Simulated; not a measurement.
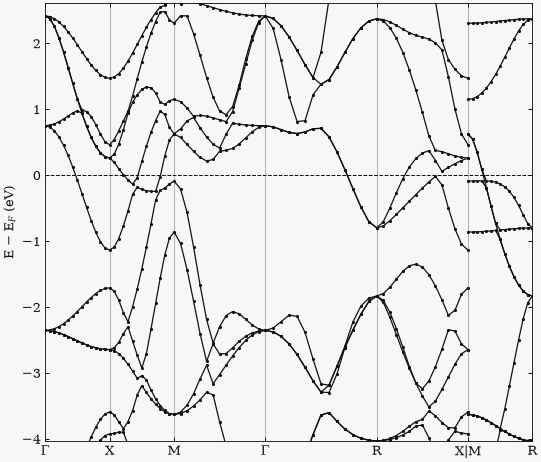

Describe the figure.

Band structure of CsCl-type TiRh, space group Pm-3m (No. 221), 2 atoms in the cell (cubic a = 3.115 Å). PBEsol, built-in PAW, no spin polarisation, no spin-orbit coupling, 9×9×9 k mesh, 420 eV cutoff, Fermi-Dirac smearing of 0.05 eV. Energies are counted from the Fermi level.

A metal: bands cross the Fermi level along this path. At Γ the nearest levels lie 2.35 eV below and 0.75 eV above the Fermi level.

The PAW data sets were made with another functional. The cell is at −8 GPa in this functional. The cell comes from a database of computed structures, and whether it is the stable form of this composition wasn't checked. Bands are joined in order of energy, so crossings between the computed points show as kinks or gaps.

Time and hardware: a run of the PBEsol band structure behind this (2 atoms in its input) needed 1.9 s (wall time) on 2 threads of Intel Xeon at 2.7 GHz, with a peak memory of 0.34 GiB. The host was shared, and the program was a development build.
